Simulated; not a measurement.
System: antifluorite-type K$_{2}$S, space group Fm-3m, 3 atoms in the primitive cell, relaxed with r2SCAN; unstrained, cubic a = 7.405 Å. All lengths are scaled by the strain listed; symmetry fixes the atoms. Points keep the names and reduced coordinates of the unstrained primitive cell. PBE, built-in PAW set, no spin polarisation, no spin-orbit coupling, 6×6×6 k mesh, 420 eV cutoff, Fermi-Dirac smearing of 0.02 eV.

At 0 % the lowest conduction levels at the points plotted lie 2.38 eV (Γ), 3.51 eV (X), 3.72 eV (W) and 3.74 eV (U) above the valence top at X.

### How does each level move from −2.68 % to +2.95 %?

Γ falls by 0.43 eV, X falls by 0.06 eV, W falls by 0.05 eV and U falls by 0.06 eV. Straight lines through the points have slopes of −76 at Γ, −10 at X, −10 at W and −11 at U (meV for each 1 % of strain). The lowest is the one at Γ, over the whole range, so among these points the gap stays indirect.

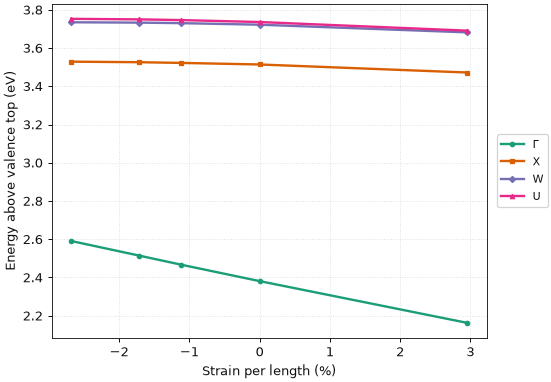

Lowest conduction level at each named k point, counted from the valence-band top at X. The names follow the standardised cell of this lattice; in reduced coordinates of the cell that was run, X is (0.5, 0, 0.5), W is (0.5, 0.25, 0.75) and U is (0.625, 0.25, 0.625).

```csv
strain,Γ (eV),X (eV),W (eV),U (eV)
−2.68 %,2.59,3.53,3.73,3.75
−1.72 %,2.51,3.53,3.73,3.75
−1.12 %,2.47,3.52,3.73,3.75
0 %,2.38,3.51,3.72,3.74
+2.95 %,2.16,3.47,3.68,3.69
```

LDA, GGA and most meta-GGA functionals understate gaps.

Time and hardware: 5 timed runs behind this (PBE single point; inputs of 3 atoms) needed 0.72 to 1.1 s of wall time each (median 0.81 s), on 4 threads of various Arm Neoverse and Intel Xeon processors. Launch command: `dft run input.yaml --threads 4 --pin off --max-ram 5529MiB --backend cpu --events-out ev --progress --plain --runs-dir out`. The hosts were shared, so the times are rough. The program was a development build.
